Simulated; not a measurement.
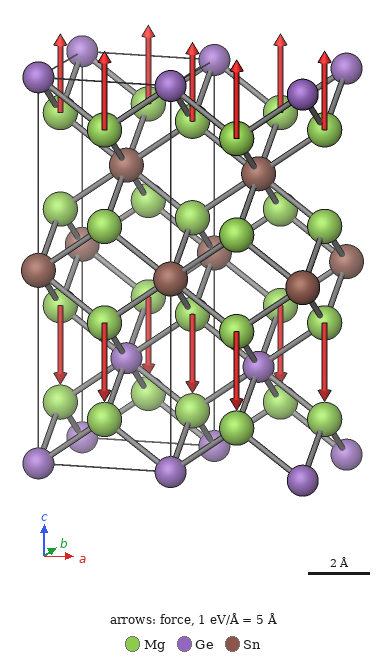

Starting geometry of crystalline Mg4SnGe (set up in P4/nmm) with the computed forces as red arrows. Style: ball-and-stick. Shown: the cell of the calculation, repeated 2 × 1 × 1 with one cell outlined, slightly off an axis.

Case: superlattice of 2 and 2 planes along [0 0 1].

These are results of DFT PBEsol, scalar-relativistic, plane waves, PAW, not measurements. Settings: plane-wave cutoff 420 eV; k-point mesh 8 × 8 × 4; occupations gaussian; smearing width 0.1 eV; no spin polarisation; cell and atoms relaxed; force threshold 0.01 eV/Å; at most 45 steps.

Is this structure relaxed? If not, where do the atoms go?

It isn't relaxed: the largest force vector, on Mg atoms, is 0.54 eV/Å. The atoms end up moving mostly along the starting forces (cosine between the two patterns 0.91). The largest moves relative to the cell, 0.14 Å, are those of Mg atoms. Largest moves by element: Mg 0.14 Å, Ge 0.08 Å, Sn 0.07 Å. The volume changes by +0.2 %, with a = b 4.635 → 4.629 Å (−0.1 %), c 13.111 → 13.167 Å (+0.4 %). Among the contacts that change: Mg–Sn 2.839 → 2.880 Å, Ge–Mg 2.839 → 2.804 Å. Among the angles between lasting bonds that change: Sn–Mg–Sn 109.5° → 107.0°, Ge–Mg–Ge 109.5° → 111.7°. The space group stays P4/nmm (No. 129). The energy falls by 0.153 eV per cell of the calculation in 3 accepted moves (4 points after the start). Largest force component: 0.54 eV/Å at the start, 0.0026 eV/Å at the end. Pressure: 0.29 GPa at the start and −0.01 GPa at the end. The SCF was repeated once at an unchanged geometry on a basis and grid sized afresh for the cell, which shifted the energy by less than 0.05 meV per cell of the calculation at most. The run took 43 s on 2 threads of AMD EPYC 9R45 96-Core Processor (Zen 5), with other jobs on the host, peak memory 1.1 GiB.
